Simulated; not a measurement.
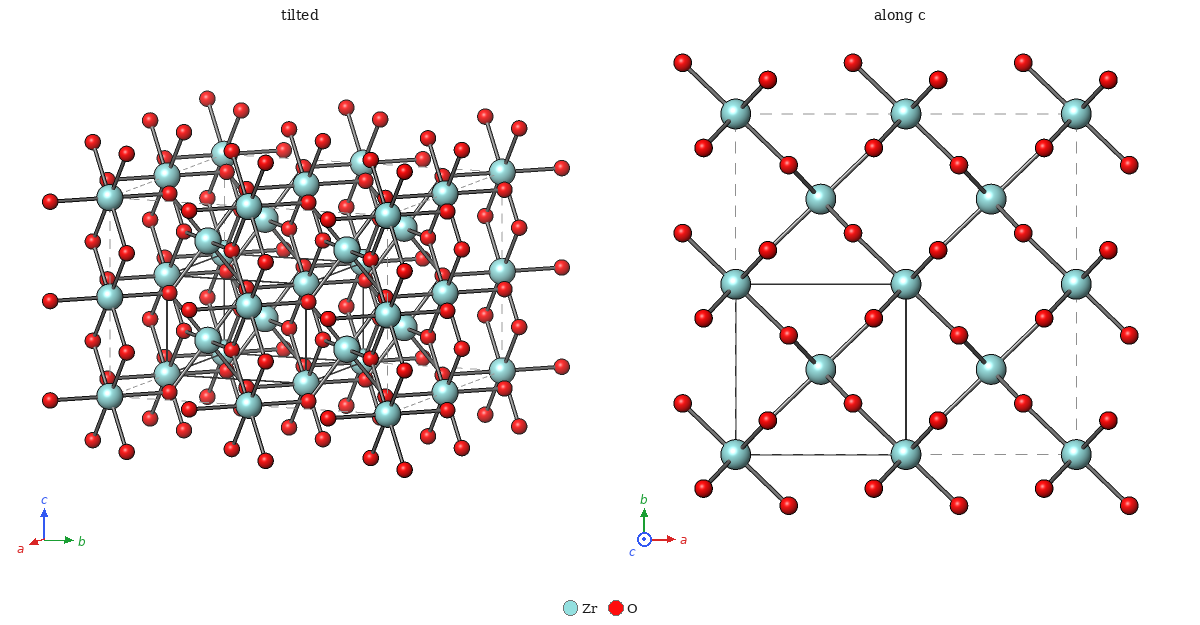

Drawn in the ball-and-stick manner and seen slightly off an axis and along the c axis. The picture spans 2×2×2 cells, one unit cell being drawn with solid lines. A few atoms beyond the faces are included. Cell: a = 4.868 Å, b = 4.868 Å, c = 3.257 Å, α = 90.00°, β = 90.00°, γ = 90.00°.

Write a short crystallographic description.

- The solid is ZrO2.
- Strictly the space group is Pnnm (No. 58, within 0.01 Å). It is a distorted form of a primitive tetragonal structure, space group P4_2/mnm (No. 136) within 0.25 Å: rutile.
- With Z = 2, the cell contains 2 Zr, 4 O.
- Each Zr atom is coordinated by six O in a distorted octahedral arrangement at about 2.1 Å. Every O atom has three Zr at about 2.1 Å as neighbours. Some metal-metal contacts may not be counted.
- The bonds build a three-dimensional framework.

The structure comes from a structure listed in the Materials Project. The cell was then strained or its atoms displaced on purpose. A calculation with the program used it as input.

Cost: a run of the r2SCAN single point behind this (6 atoms in its input) took 8.4 s (wall time) on 2 threads of AMD EPYC 7R32 (Zen 2), with a peak memory of 0.65 GiB. The host was shared, so the time is rough. The program was a development build.
